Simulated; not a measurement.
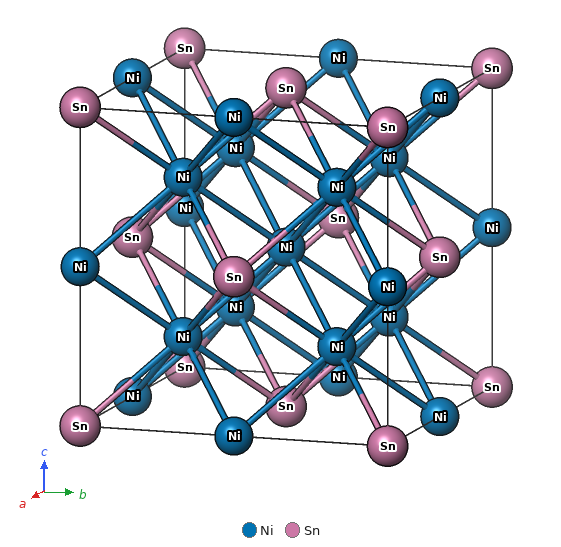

Ball-and-stick representation of a periodic structure, projected slightly off an axis. The edges of the conventional unit cell are marked.

Bond cut-offs: Ni–Ni up to 2.88 Å, Ni–Sn up to 2.88 Å (cut-off distances).

The composition is Ni$_{3}$Sn.

Question: Which textbook structure type do you recognise?

Answer: D0₃ (BiF₃ or Fe₃Al type).

Question: What is the topology of the bonding, in broad terms?

Answer: The bonds build a three-dimensional framework.

It goes back to a structure as deposited in the Crystallography Open Database. Earlier steps of the study, as a rule a relaxation of our own, may have changed the cell and positions, so they can lie some per cent off the listed ones. The program was used for an electronic-structure calculation on it.

A run of the PBE single point behind this (4 atoms in its input) took 3.6 s of wall time on 4 threads of Intel Xeon 6975P-C (Granite Rapids), with a peak memory of 0.67 GiB. The host was shared, so the time is rough. The program was a development build.
